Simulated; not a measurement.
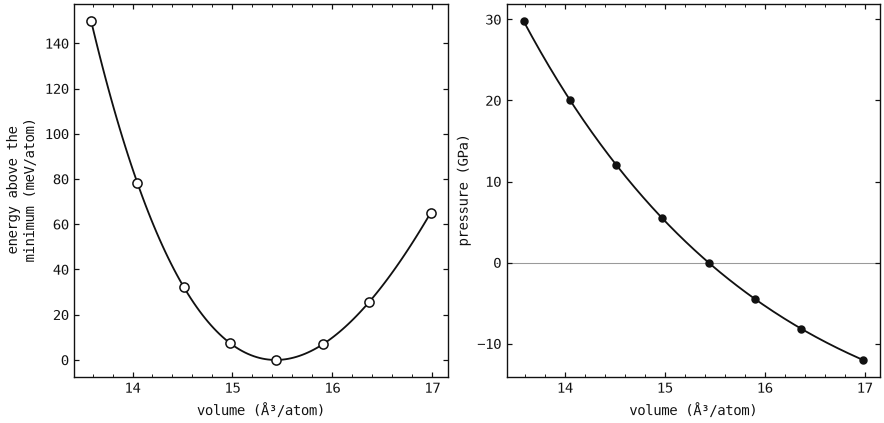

Energy above the minimum and pressure against volume for Pd, space group Im-3m (No. 229).

A third-order Birch–Murnaghan fit gives V0 = 15.43 Å³/atom, B0 = 165 GPa and B′ = 5.5. The energy above the minimum is 149.8 meV/atom at volume 13.586 Å³/atom and 65.0 meV/atom at 16.983 Å³/atom; the lowest computed point is at volume 15.439 Å³/atom (0.0 meV/atom), in a single well. The pressure falls from 29.81 GPa at volume 13.586 Å³/atom to −12.01 GPa at 16.983 Å³/atom, and changes sign near 15.44 Å³/atom. The solid is metallic at every point.

How it was computed, with an electronic-structure code: third-order Birch-Murnaghan fit to density functional energies at scaled volumes of the given relaxed cell, shape and atoms relaxed at each volume (as far as symmetry leaves them free); energies count from the fitted minimum; plane waves with PAW datasets, Γ-centred k mesh. Level: PBE, no spin polarisation.

```
       setting     value
   wave cutoff    420 eV
        k mesh  18×18×18
   occupations  Gaussian
smearing width    0.1 eV
```

Cell as given: a = 2.717 Å, b = 2.717 Å, c = 2.717 Å, α = 109.47°, β = 109.47°, γ = 109.47°; 1 atom.

Wall time of the runs, where recorded: PBE single point (7 runs), 1.8 to 2.9 s each; PBE cell relaxation, 10 s. They ran on one thread of Intel Xeon Platinum 8488C (Sapphire Rapids). This isn't a like-for-like benchmark. The hosts were shared, and the program was a development build.
